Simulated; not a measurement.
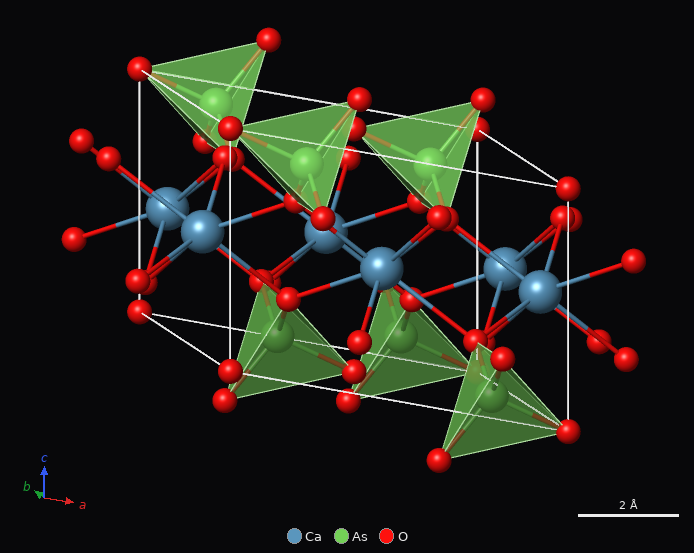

We look at a polyhedral model of the crystal slightly off an axis. The conventional unit cell is outlined; an atom on or near a face, edge or corner is repeated at each equivalent position. Some neighbours outside the box are added.

Lattice: a = 7.07 Å, b = 9.35 Å, c = 4.93 Å, α = 90.00°, β = 101.43°, γ = 90.00°.

The composition is Ca2As2O7.

**Identify the Bravais lattice.**

Base-centred monoclinic.

**What does the coordination shell of As look like?**

Four O in a distorted tetrahedral arrangement at about 1.7 Å.

**Describe the environment of the Ca atoms.**

Each Ca has six O at about 2.3 to 2.4 Å.

**How do the bonded atoms link up through the crystal?**

With all bonds counted the structure is a three-dimensional framework. Leaving out the bonds to Ca, what remains is separate As2O7 groups.

**Identify the polyhedra and their connectivity.**

The polyhedra are AsO4 tetrahedra; they share corners.

The cell started as a structure listed in the Materials Project. Earlier steps of the study, as a rule a relaxation of our own, may have changed the cell and positions, so they can lie some per cent off the listed ones. An electronic-structure calculation with the program was run on it.

The PBE single point behind this (11 atoms in its input) took 11 s of wall time on one thread of Arm Neoverse V2, with a peak memory of 0.47 GiB. Launch command: `dft run input.yaml --threads 1 --pin off --max-ram 2560MiB --backend cpu --events-out ev --progress --plain --runs-dir out`. The host was shared with other jobs. The program was a development build.
